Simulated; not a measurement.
The structure in question:

```
Hg Te
1.0
     6.15058    0.00000    0.00000
     0.00000    7.00049    0.00000
     0.00000    0.00000    5.88925
Hg Te
4 4
Direct
  0.50000 0.15525 0.75000
  0.50000 0.84475 0.25000
  0.00000 0.65525 0.75000
  0.00000 0.34475 0.25000
  0.50000 0.70931 0.75000
  0.50000 0.29069 0.25000
  0.00000 0.20931 0.75000
  0.00000 0.79069 0.25000
```

**Describe what this structure looks like.**

It has the composition HgTe. Space group: Cmcm (No. 63). Lattice: base-centred orthorhombic. Content of the cell: 4 Hg, 4 Te (Z = 4). The Hg atoms are each bonded to five Te at 3.09 to 3.12 Å. The Te atoms are each bonded to five Hg at 3.09 to 3.12 Å. The bonds build a three-dimensional framework.

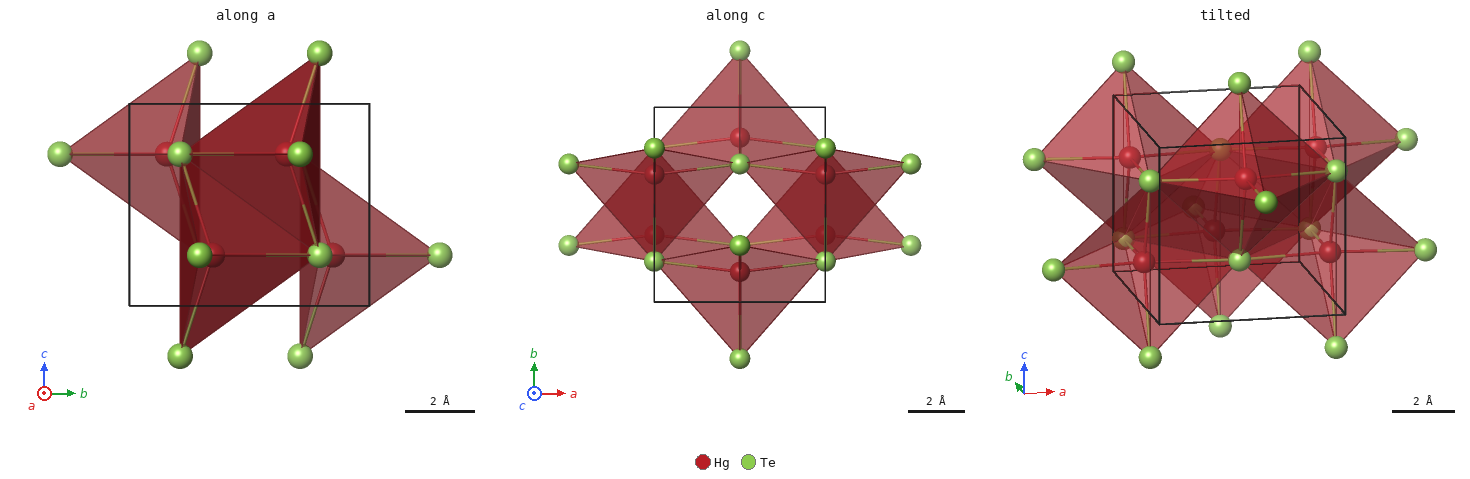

Shown here is a polyhedral view of the crystal, taken along the a axis, along the c axis and slightly off an axis. The edges of the conventional unit cell are marked. Some neighbours outside the box are added. Colours: mercury red, tellurium green.

The cell started as a structure listed in the Materials Project. The cell was then strained or its atoms displaced on purpose. It was set up as input for a calculation with the program.

Time and hardware: the LDA single point behind this (4 atoms in its input) was stopped at its time limit after 64 s of wall time on one thread (processor not recorded). The command was `dft run input.yaml --threads 1 --pin off --max-ram 1331MiB --backend cpu --events-out ev --progress --plain --runs-dir out`. The program was a development build.
